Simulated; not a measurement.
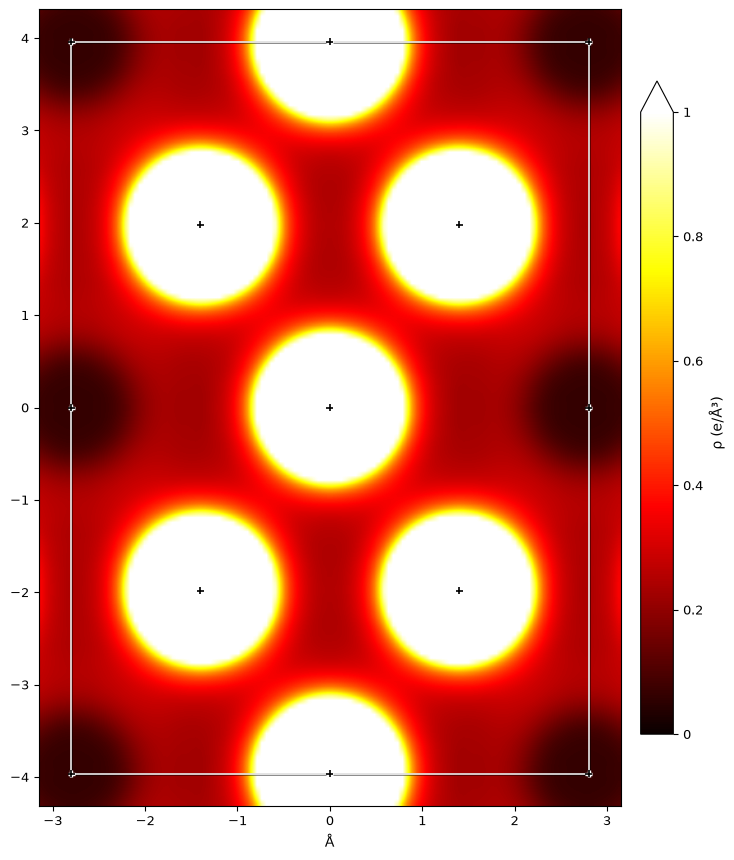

The valence electron density on a plane through atoms (crosses mark nuclei in the plane).

Level of theory: DFT PBEsol, scalar-relativistic, plane waves, PAW.

Candidates:
A. HfN, a = 3.06 Å, b = 3.30 Å, c = 4.50 Å, α = 90.00°, β = 90.00°, γ = 90.00°. Space group Immm; changed on purpose from its base cell (strain -0.0750 x Voigt [0, 0, 0, 0, 1, 0], atoms carried along); computed without spin polarisation.
B. AlNi3, a = 5.60 Å, b = 5.60 Å, c = 5.60 Å, α = 90.00°, β = 90.00°, γ = 90.00°. Space group Fm-3m; a cell that goes back to a database of computed crystals (as listed there, or changed since), not necessarily the ambient phase; computed without spin polarisation.
C. SiNi3 (interface cell), a = 3.46 Å, b = 3.46 Å, c = 13.95 Å, α = 90.00°, β = 90.00°, γ = 90.00°. Computed without spin polarisation.

Which system is this?

Candidate B: AlNi3 on the (011) plane of the conventional cell, which holds Al and Ni. Al–Ni (2.43 Å): ρ is about 0.32 e/Å³ halfway. Ni–Ni (2.43 Å): the density is about 0.36 e/Å³ at the midpoint.

Time and hardware: 3 timed runs behind this (PBEsol single point; inputs of 2 to 16 atoms) needed 8.9 s to 5.2 min of wall time each, on 1 to 4 threads of Intel Xeon at 2.5 GHz (Skylake/Cascade Lake) or Intel Xeon at 2.7 GHz. The hosts were shared, and the program was a development build.
